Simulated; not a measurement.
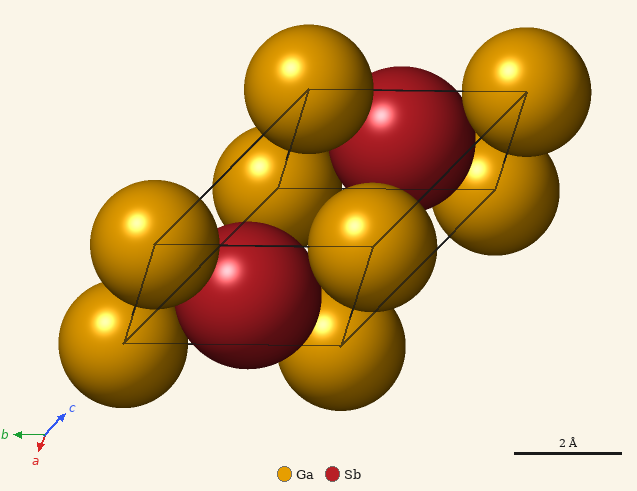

Shown here is a space-filling view of the crystal, taken from a general direction. The simulation cell is outlined; an atom on or near a face, edge or corner is repeated at each equivalent position.

The input file of the run:
```yaml
crystal:
  lattice:
    - [-1.6057051624, 2.5946308848, 2.8827850371]
    - [1.6057051624, -2.5946308848, 2.8827850371]
    - [1.6057051624, 2.5946308848, -2.8827850371]
  atoms:
    - { symbol: Ga, position: [0.0, 0.0, 0.0] }
    - { symbol: Sb, position: [0.5, 0.5, 0.0] }
basis:
  ecutwfc: 420
kpoints:
  mp_grid: { grid: [12, 12, 12] }
hamiltonian:
  xc: pbe
scf:
  occupations: { method: gaussian, width: 0.15 }
output:
  forces: true
  stress: true
  eigenvalues: true
  write_density: true
  write_potential: true
  elf: true
  volumetric_format: npy
```
Run as:
```sh
dft run input.yaml --threads 1 --pin off --max-ram 2560MiB --backend cpu --events-out ev --progress --plain --runs-dir out
```

Method used: unnamed code, DFT PBE, scalar-relativistic, plane waves, PAW. It ran with plane waves up to 420 eV, 12×12×12 k-points, Gaussian smearing of 0.15 eV, no spin polarisation.

### Classify it as metallic or gapped, with the value.

No gap: in this calculation bands cross the Fermi level.

### What pressure does the calculation give for this cell?

The computed pressure is 0.1 GPa, close to zero.

Starting structure: a structure listed in the Materials Project. Earlier steps of the study may have refined or changed the cell and positions. It went into a calculation with the program.

Cost: the PBE single point behind this (2 atoms in its input) took 18 s (wall time) on one thread of Arm Neoverse V1, with a peak memory of 0.47 GiB. The host was shared, so the time is rough. The program was a development build.
